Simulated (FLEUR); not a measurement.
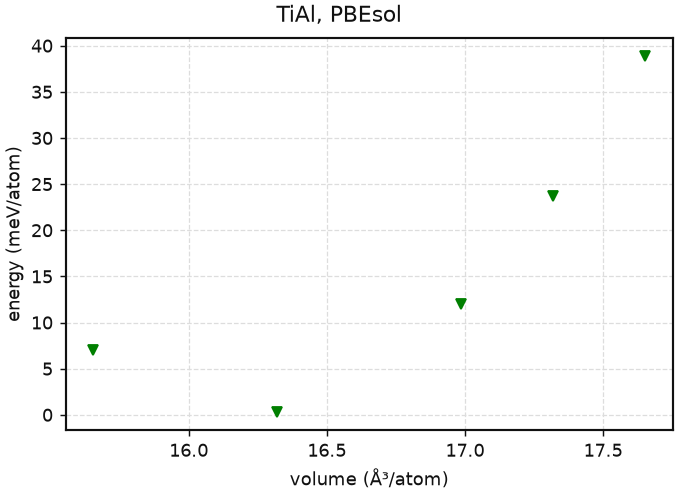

The picture above shows the energy against volume for TiAl, space group P-6m2 (No. 187).

Cell as given: a = 2.867 Å, b = 2.867 Å, c = 4.678 Å, α = 90.00°, β = 90.00°, γ = 120.00°; 2 atoms.

Calculation (FLEUR MaX-R8.1 (later development tree)): all-electron LAPW DFT, no spin polarisation; energies at scaled volumes of the given cell, shape and fractions fixed, counted from the fit's minimum, third-order Birch-Murnaghan fit. Level: PBEsol.

- k mesh: 11×11×6
- occupations: Fermi–Dirac
- smearing width: 0.05 eV
- potentials: all electron
- program settings: basis FLAPW, kmax 4.3 1/bohr

The points at volume 15.99 Å³/atom and 16.65 Å³/atom are left out of the plot. What values does the calculation give there?

```tsv
volume (Å³/atom)	energy (meV/atom)
15.99	1.11
16.65	4.01
```

Note: the atomic fractions, and in a volume scan the shape, are frozen while scaling, which makes layered, chain and framework solids too stiff.
